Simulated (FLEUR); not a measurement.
# Energy of Gd along an even scaling of the cell

System: Gd (1 atom in the cell).
Method: Kohn-Sham DFT of a periodic cell, PBE, all-electron, spin-polarised (FLEUR MaX-R8.1 (later development tree)).

The 7 runs differ only in the geometry, by an even scaling of the cell at fixed fractional positions. The structure derives from a Materials Project entry.

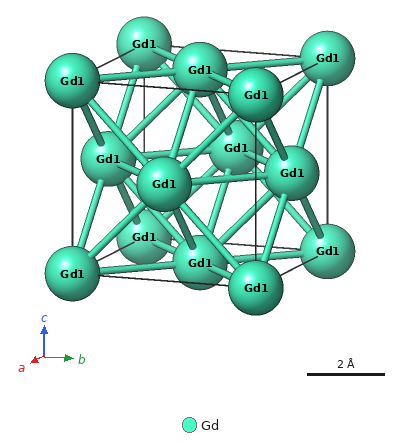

Figure 1. The structure of run 4 (ball-and-stick view of the cell 4 times as large as that of the calculation, set on its symmetry axes, seen slightly off an axis; atoms are numbered from 1 in the order of the input).

## Input of run 4
```
<?xml version="1.0" encoding="UTF-8" standalone="no"?>
<fleurInput fleurInputVersion="0.39">
   <comment>
      Gd                                                                                                  
   </comment>
   <calculationSetup>
      <cutoffs Kmax="4.1" Gmax="12.7" GmaxXC="12.7" numbands="0"/>
      <scfLoop itmax="60" minDistance="0.00001" maxIterBroyd="15" imix="Anderson" alpha="0.05" precondParam="0.0" spinf="2.0" sdNocoIR="T"/>
      <coreElectrons ctail="T" frcor="F" kcrel="0" coretail_lmax="0"/>
      <xcFunctional name="pbe" relativisticCorrections="F"/>
      <magnetism jspins="2"/>
      <soc l_soc="F" theta="0.0" phi="0.0" spav="F"/>
      <expertModes spex="0" secvar="F"/>
      <geometryOptimization l_f="T" forcealpha="1.0" forcemix="BFGS" epsdisp="0.0005" epsforce="0.0002"/>
      <ldaU l_linMix="F" mixParam="0.05" spinf="1.0"/>
   </calculationSetup>
   <cell>
      <bzIntegration valenceElectrons="18.0" mode="hist" fermiSmearingEnergy="0.00183747">
         <kPointListSelection listName="default-1"/>
         <!-- k-points included here -->
         <xi:include xmlns:xi="http://www.w3.org/2001/XInclude" href="kpts.xml"> </xi:include>
      </bzIntegration>
      <!-- symmetry operations included here -->
      <xi:include xmlns:xi="http://www.w3.org/2001/XInclude" href="sym.xml"> </xi:include>
      <bulkLattice scale="1.0">
         <bravaisMatrix>
            <row-1>    0.0000000000000000     4.8864898793586304     4.8864898793586304</row-1>
            <row-2>    4.8864898793586304     0.0000000000000000     4.8864898793586304</row-2>
            <row-3>    4.8864898793586304     4.8864898793586304     0.0000000000000000</row-3>
         </bravaisMatrix>
      </bulkLattice>
   </cell>
   <atomSpecies>
      <species name="Gadolinium7.000" element="Gd" atomicNumber="64">
         <mtSphere radius="2.66" gridPoints="879" logIncrement="0.015"/>
         <atomicCutoffs lmax="11" lnonsphr="8"/>
         <electronConfig flipSpins="F">
            <coreConfig>(1s1/2) (2s1/2) (2p1/2) (2p3/2) (3s1/2) (3p1/2) (3p3/2) (4s1/2) (3d3/2) (3d5/2) (4p1/2) (4p3/2) (4d3/2) (4d5/2)</coreConfig>
            <valenceConfig>(5s1/2) (5p1/2) (5p3/2) (6s1/2) (4f5/2) (4f7/2) (5d3/2) (5d5/2)</valenceConfig>
            <stateOccupation state="(4f5/2)" spinUp="2.5" spinDown="0.5"/>
            <stateOccupation state="(4f7/2)" spinUp="4.0" spinDown="0.0"/>
            <stateOccupation state="(5d3/2)" spinUp="0.4" spinDown="0.0"/>
            <stateOccupation state="(5d5/2)" spinUp="0.6" spinDown="0.0"/>
         </electronConfig>
         <energyParameters s="6" p="5" d="5" f="4"/>
         <lo type="SCLO" l="0" n="5" eDeriv="0"/>
         <lo type="HELO" l="1" n="6" eDeriv="0"/>
         <lo type="HELO" l="1" n="6" eDeriv="1"/>
         <lo type="SCLO" l="2" n="5" eDeriv="2"/>
         <lo type="SCLO" l="3" n="4" eDeriv="2"/>
      </species>
   </atomSpecies>
   <atomGroups>
      <atomGroup species="Gadolinium7.000">
         <relPos label="                   1">.0000000000 .0000000000 .0000000000</relPos>
         <force calculate="T" relaxXYZ="TTT"/>
      </atomGroup>
   </atomGroups>
   <output dos="F" band="F" slice="F">
      <checks vchk="F" cdinf="F"/>
      <bandDOS minEnergy="-.5*Htr" maxEnergy="0.5*Htr" sigma="0.015" storeEVData="T"/>
      <vacuumDOS vacdos="F" integ="F" star="F" nstars="0" locx1="0.0" locy1="0.0" locx2="0.0" locy2="0.0" nstm="0" tworkf="0.0"/>
      <unfoldingBand unfoldBand="F" supercellX="1" supercellY="1" supercellZ="1"/>
      <plotting iplot="0" polar="F">
         <plot TwoD="T" vec1="  1.0  0.0  0.0" vec2="  0.0  1.0  0.0" vec3="  0.0  0.0  1.0" zero="  0.0  0.0  0.0" file="plot"/>
      </plotting>
      <chargeDensitySlicing numkpt="0" minEigenval="0.0" maxEigenval="0.0" nnne="0" pallst="F"/>
      <specialOutput eonly="F"/>
      <moessbauerParams electricFieldGradient="T" isomerShift="T" coreHyperfine="T" valenceHyperfine="T"/>
      <magneticCircularDichroism mcd="F" energyLo="-10.0" energyUp="0.0"/>
   </output>
  <!-- We include the file relax.xml here to enable relaxations (see documentation) -->
  <xi:include xmlns:xi="http://www.w3.org/2001/XInclude" href="relax.xml"> <xi:fallback/> </xi:include>
</fleurInput>
```

Command:
```bash
inpgen -f crystal.txt -profile fastHighL; fleur_MPI
```

Run 2 has the same physical settings and fractional positions; its lattice vectors (Å) are:
```
   0.000000    2.550871    2.550871
   2.550871    0.000000    2.550871
   2.550871    2.550871    0.000000
```

## Results, with one run withheld

```csv
run,volume per atom (Å³),"free energy per atom, from the lowest run given (meV)"
1,32.505,0.00
2,33.197,?
3,33.888,1.53
4,34.580,6.03
5,35.272,12.77
6,35.963,21.39
7,36.655,31.69
```

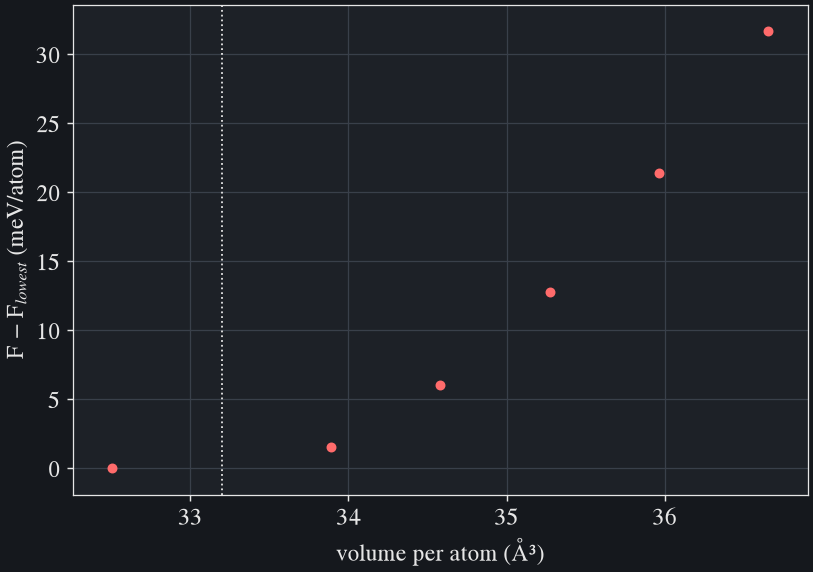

Figure 2. Free energy per atom of the runs given; the dotted line marks run 2.

What should run 2 give?

A cubic polynomial in V^(−2/3) (the Birch–Murnaghan form), fitted to the 6 runs given, misses them by at most 0.03 meV per atom. With x = V^(−2/3) − 0.09388 Å⁻², it reads F = 7.6501 − 5006.5 x + 7.3933e+05 x² + 2.5984e+06 x³ (meV per atom). At run 2 it gives −0.61 meV per atom, and the run itself gives −0.62. The fit has its minimum at 32.995 Å³ per atom, where V d²F/dV² gives 31.2 GPa: the bulk modulus at this level, since symmetry fixes the shape and the positions.

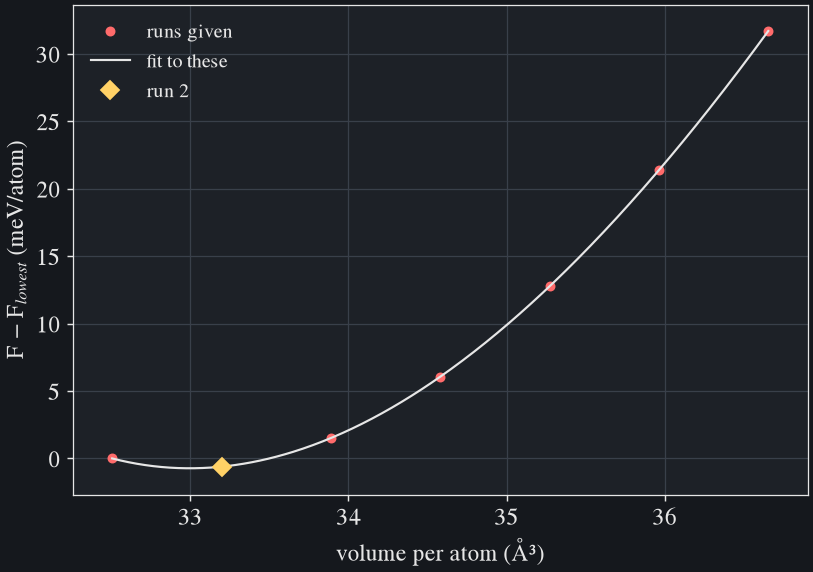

Figure 3. The fit and the withheld run.

## Output (run 2)
```
Welcome to FLEUR        (www.flapw.de)
      MaX-Release 8.1          (www.max-centre.eu)

 ========== k-point set info ==========
 Selected k-point list: default-1
 k-point list type: mesh
 9 x 9 x 9
 Number of k points: 35

 ------------Calculation Setup---------------------------
 Number of MPI-tasks      :            1
 Number of PE/node        :            1
 Number of OMP-threads    :            1
 Most efficient MPI parallelization for:
           1           5           7          35
 Additional eigenvalue parallelization possible
 Number of basis functions:          308
 Approximate size of matrices (H+S) per k-point:         0.001 GB
 --------------------------------------------------------

 Iteration:     1   Distance:      18.37178335 me/bohr^3

 Iteration:     2   Distance:      20.62831108 me/bohr^3

 Iteration:     3   Distance:      20.63965418 me/bohr^3

 Iteration:     4   Distance:       3.61347268 me/bohr^3

 Iteration:     5   Distance:       1.78375114 me/bohr^3

 Iteration:     6   Distance:       2.18121019 me/bohr^3

 Iteration:     7   Distance:       0.51792680 me/bohr^3

 Iteration:     8   Distance:       0.47932029 me/bohr^3

 Iteration:     9   Distance:       0.03251888 me/bohr^3

 Iteration:    10   Distance:       0.10721476 me/bohr^3

 Iteration:    11   Distance:       0.01616499 me/bohr^3

 Iteration:    12   Distance:       0.01245253 me/bohr^3

 Iteration:    13   Distance:       0.01172254 me/bohr^3

 Iteration:    14   Distance:       0.00962800 me/bohr^3

 Iteration:    15   Distance:       0.00254454 me/bohr^3

 Iteration:    16   Distance:       0.00171193 me/bohr^3

 Iteration:    17   Distance:       0.00142481 me/bohr^3

 Iteration:    18   Distance:       0.00048998 me/bohr^3

 Iteration:    19   Distance:       0.00027446 me/bohr^3

 Iteration:    20   Distance:       0.00033949 me/bohr^3

 Iteration:    21   Distance:       0.00013367 me/bohr^3

 Iteration:    22   Distance:       0.00004947 me/bohr^3

 Iteration:    23   Distance:       0.00006923 me/bohr^3

 Iteration:    24   Distance:       0.00001107 me/bohr^3

 Iteration:    25   Distance:       0.00000142 me/bohr^3

 ********************************************************************
 Run finished successfully
 Stop message:
   all done
 ********************************************************************
```

Wall time of the runs: PBE equation of state (6 runs), 47 to 73 s each; PBE single point, 1.7 min. They ran on one thread of Arm Neoverse V1. The times give a sense of scale, and aren't a controlled comparison. The hosts were shared, so the times are rough.
